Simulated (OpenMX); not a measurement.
One cell, run at 4 values of the k-point mesh.
The run: Cd (P-1, 1 atom in the cell), by OpenMX, Kohn-Sham DFT of a periodic cell, PBE, OpenMX 2013 PBE set; Fermi–Dirac smearing of 0.05 eV.
ΔE is the free energy less its value at the densest setting, 15×15×15.
Dashed lines or grey bands mark the tolerance: 1 meV/atom and 0.1 GPa.
On logarithmic panels, open markers lie below the reference value and filled ones above.
Values: 5×5×5, 7×7×7, 11×11×11 and 15×15×15.

Q: How do the results converge (to 1 meV/atom and 0.1 GPa)?

A: The free energy at the last setting but one, 11×11×11, is still more than 1 meV/atom from the densest setting's value, so the scan doesn't show it converged. It is off by 42 meV/atom at 5×5×5, 21 meV/atom at 7×7×7 and 2.5 meV/atom at 11×11×11 (on both sides of it). The pressure at the last setting but one, 11×11×11, is still more than 0.1 GPa from the densest setting's value, so the scan doesn't show it converged. It is 1.01 GPa at 5×5×5, 1.42 GPa at 7×7×7, 1.58 GPa at 11×11×11 and 1.72 GPa at 15×15×15. The system is metallic at this level, and the Fermi surface makes the k-point sum converge slowly and unevenly.

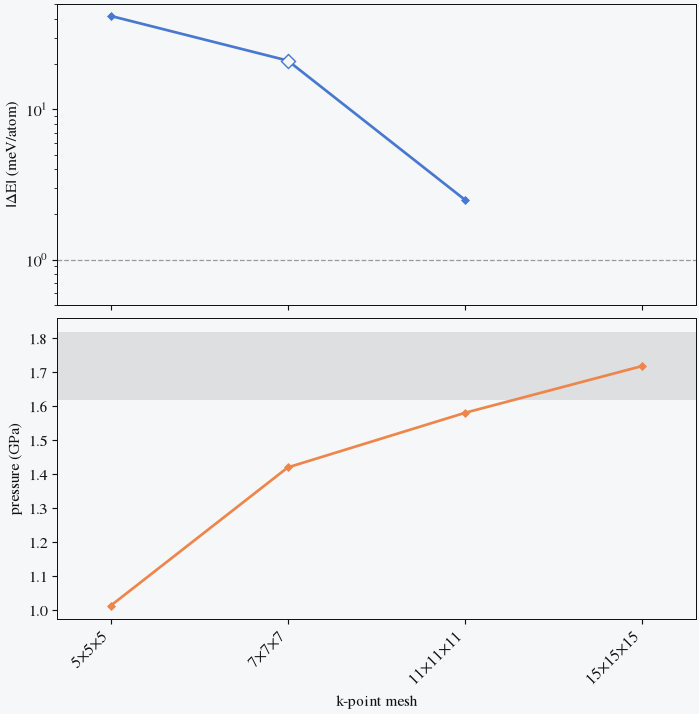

Timing: 4 timed runs behind this (PBE single point) took 17 to 42 s of wall time each, on one thread of Arm Neoverse V1 or Intel Xeon 6975P-C (Granite Rapids). Launch command: `openmx Cd.dat -nt 1 > Cd.std`. The hosts were shared, so the times are rough.
